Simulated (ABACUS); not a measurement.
System: fluorite-type ZrO2, space group Fm-3m, 3 atoms in the primitive cell.

Space group Fm-3m (No. 225). a = 5.090 Å, b = 5.090 Å, c = 5.090 Å, α = 90.00°, β = 90.00°, γ = 90.00°
```csv
atom,site,symmetry,x,y,z
Zr,4a,m-3m,0.0000,0.0000,0.0000
O,8c,-43m,0.2500,0.2500,0.7500
```

ABACUS; SOGGA, SG15 ONCV 1.2 PBE, no spin polarisation, no spin-orbit coupling, 1143 eV cutoff, Fermi-Dirac smearing of 0.05 eV.

Predict the main features of the band structure. The path is Γ–X–W–K–Γ–L–U–W–L–K|U–X.

A wide-gap semiconductor or insulator. The gap along this path is 3.28 eV and indirect, from the valence-band top at X to the conduction-band bottom at Γ; the smallest direct gap is 3.68 eV, at X. The top valence level at X is a single band, not degenerate (spin aside). The top valence band spans 1.7 eV and the lowest conduction band 1.1 eV. The direct gaps are 3.82 eV at Γ, 4.28 eV at K and 4.58 eV at W.

The density is read from an earlier self-consistent run, whose mesh may be coarse. The potentials were made for another functional. LDA, GGA and most meta-GGA functionals understate gaps. The usual form of ZrO2 is monoclinic (baddeleyite).

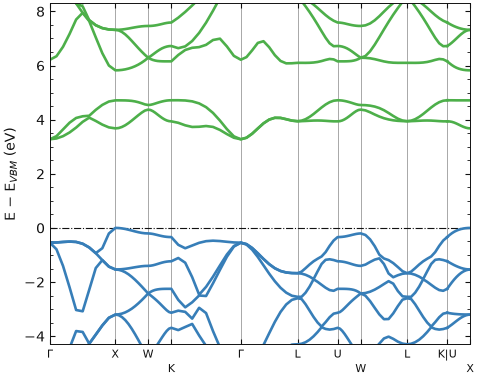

Band structure. Energies are counted from the top of the valence band.

The ABACUS run behind this (3 atoms in its input, one SCF iteration) took 9.2 s of wall time on 4 MPI ranks of Intel Xeon 6975P-C (Granite Rapids). Command: `OMP_NUM_THREADS=1 mpirun -np 4 abacus > log`. The host was shared with other jobs, which can slow a run.
